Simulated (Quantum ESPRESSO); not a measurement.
**I: 7 runs along one coordinate**

System: I (1 atom in the cell).
Method: Kohn-Sham DFT of a periodic cell, PBE, SPMS 1.0 PBE, no spin polarisation (Quantum ESPRESSO 7.5).

The 7 runs differ only in the geometry, by an even scaling of the cell at fixed fractional positions. The structure derives from a Materials Project entry.

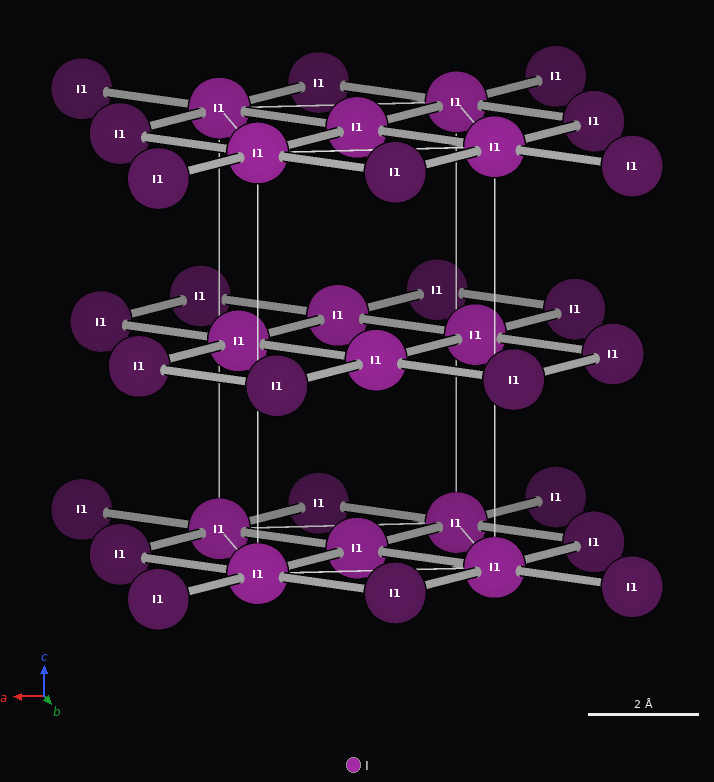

Figure 1. The structure of run 4 (ball-and-stick view of the cell 4 times as large as that of the calculation, set on its symmetry axes, seen at an oblique angle; neighbours outside the cell are drawn fainter; atoms are numbered from 1 in the order of the input).

**Input of run 4**
```
&CONTROL
  calculation = 'scf'
  prefix = 'pwscf'
  outdir = './tmp'
  pseudo_dir = './pseudo'
  tprnfor = .true.
  tstress = .true.
  disk_io = 'nowf'
/
&SYSTEM
  ibrav = 0
  nat = 1
  ntyp = 1
  ecutwfc = 63
  nbnd = 9
  occupations = 'smearing'
  smearing = 'fd'
  degauss = 0.00367493
/
&ELECTRONS
  conv_thr = 2d-10
  electron_maxstep = 120
  mixing_beta = 0.5
/
ATOMIC_SPECIES
I    126.9045 53_I_7_2.3_2.5_pbe_n_v1.0.upf
CELL_PARAMETERS angstrom
   0.0000000000    2.3656004428    3.9098401324
   2.1922454667    0.0000000000    3.9098401324
   2.1922454667    2.3656004428    0.0000000000
ATOMIC_POSITIONS crystal
I      0.0000000000    0.0000000000    0.0000000000
K_POINTS automatic
9 9 9 0 0 0
```

Command:
```bash
OMP_NUM_THREADS=1 pw.x -in pw.in > pw.out
```

Lattice vectors (Å) and fractional positions of run 4:
```
   0.000000    2.365600    3.909840
   2.192245    0.000000    3.909840
   2.192245    2.365600    0.000000
I   0.000000  0.000000  0.000000
```

Run 6 differs from it as follows:
```diff
-   0.0000000000    2.3656004428    3.9098401324
-   2.1922454667    0.0000000000    3.9098401324
-   2.1922454667    2.3656004428    0.0000000000
+   0.0000000000    2.3967303343    3.9612912976
+   2.2210941101    0.0000000000    3.9612912976
+   2.2210941101    2.3967303343    0.0000000000
```

**Results, with one run withheld**

```csv
run,volume per atom (Å³),"free energy per atom, from the lowest run given (meV)",pressure (GPa)
1,38.120,21.95,2.38
2,38.931,11.72,1.66
3,39.742,4.91,1.03
4,40.553,1.12,0.47
5,41.364,0.00,−0.03
6,42.175,?,?
7,42.986,4.55,−0.85
```

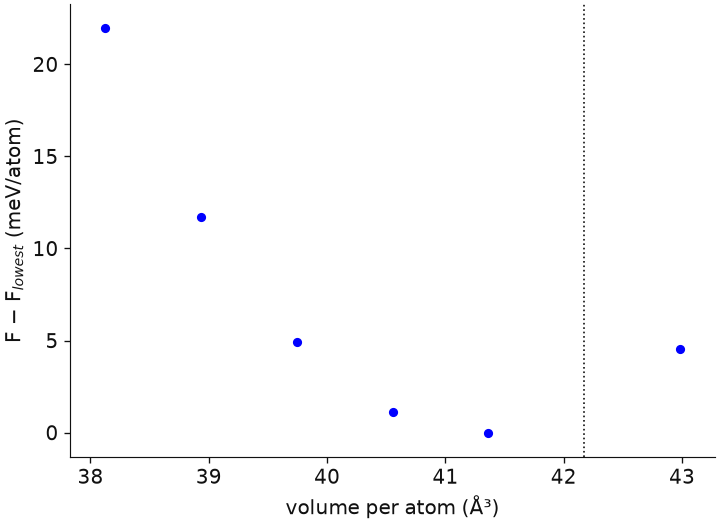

Figure 2. Free energy per atom of the runs given; the dotted line marks run 6.

What should run 6 give?

A cubic polynomial in V^(−2/3) (the Birch–Murnaghan form), fitted to the 6 runs given, misses them by under 0.01 meV per atom. With x = V^(−2/3) − 0.08517 Å⁻², it reads F = 2.2835 + 3041.7 x + 1.0235e+06 x² + 7.8755e+06 x³ (meV per atom). At run 6 it gives 1.23 meV per atom, and the run itself gives 1.24. The slope of the fit gives a pressure −dF/dV of −0.46 GPa there, and the run prints −0.46 GPa. The fit has its minimum at 41.328 Å³ per atom, where V d²F/dV² gives 23.8 GPa. Cell shape and fractional positions are held, so this is the stiffness under even scaling; the relaxed bulk modulus wasn't computed and can be far lower in a crystal of layers, chains or molecules like this one.

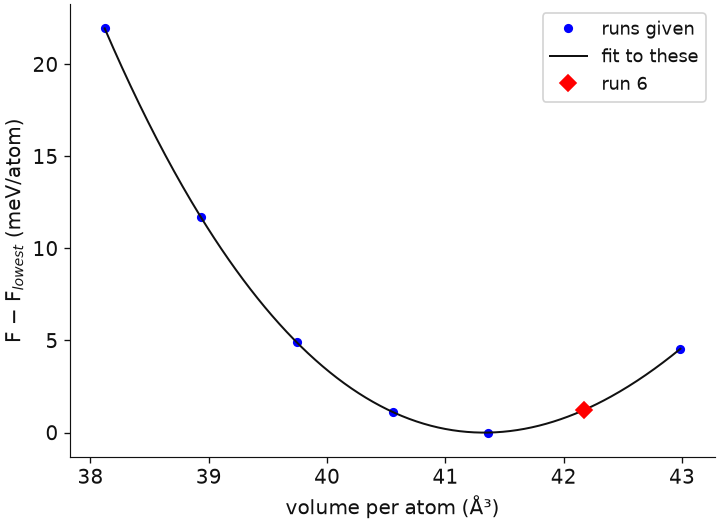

Figure 3. The fit and the withheld run.

**Some lines of the output (run 6)**
```
[...]
     unit-cell volume          =     284.6096 (a.u.)^3
     number of k points=   125  Fermi-Dirac smearing, width (Ry)=  0.0037
     total energy              =     -25.87901119 Ry
     total energy              =     -25.87910745 Ry
     total energy              =     -25.87922283 Ry
     total energy              =     -25.87922453 Ry
     total energy              =     -25.87922463 Ry
     the Fermi energy is     3.4449 ev
!    total energy              =     -25.87922463 Ry
     The total energy is F=E-TS. E is the sum of the following terms:
     Computing stress (Cartesian axis) and pressure
          total   stress  (Ry/bohr**3)                   (kbar)     P=       -4.64
```

Notes: The cell holds an odd number of electrons but the run has no spin polarisation.

Cost: 7 timed runs behind this (PBE single point) needed 39 to 40 s of wall time each (median 40 s), on one thread of Arm Neoverse V1. The hosts were shared, so the times are rough.
